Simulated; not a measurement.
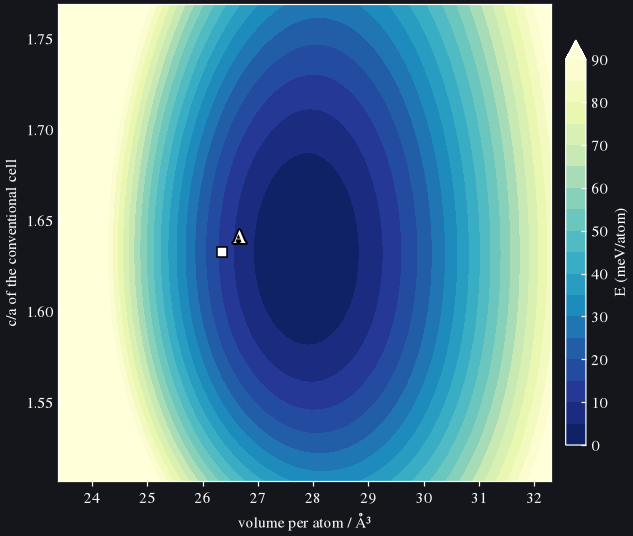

Cd2SeS (P3m1, No. 156; 4 atoms in the cell). The energy is mapped over volume and the cell's shape. The first coordinate is: volume per atom; the second: c/a of the conventional cell. Nothing is relaxed (fractional coordinates fixed). The scan uses a 7 × 7 grid. Points are written as (first, second). Energies: meV/atom, counted from the lowest grid point. Computed with an electronic-structure code, DFT PBE, scalar-relativistic, plane waves, PAW. Settings: cutoff 420 eV, k-mesh 9×9×4 in the order of the run's cell vectors, gaussian smearing 0.05 eV, no spin polarisation.

In the figure: filled contours, one colour for all values above the top of the scale, the point A. Between grid points the surface is interpolated.

> Is A at rest? If not, where is it pushed?

A, at (26.36 Å³, 1.633), is not a stationary point. The computed force is 19 meV/atom for each Å³ towards larger values of volume per atom and nearly zero along c/a of the conventional cell.

Cost: the run behind this (4 atoms in its input) took 25 min of wall time on one thread of Arm Neoverse N1. Launch command: `dft run input.yaml --threads 1 --pin off --max-ram 2048MiB --backend cpu --events-out ev --progress --plain --runs-dir out`. The host was shared, so the time is rough. The program was a development build.
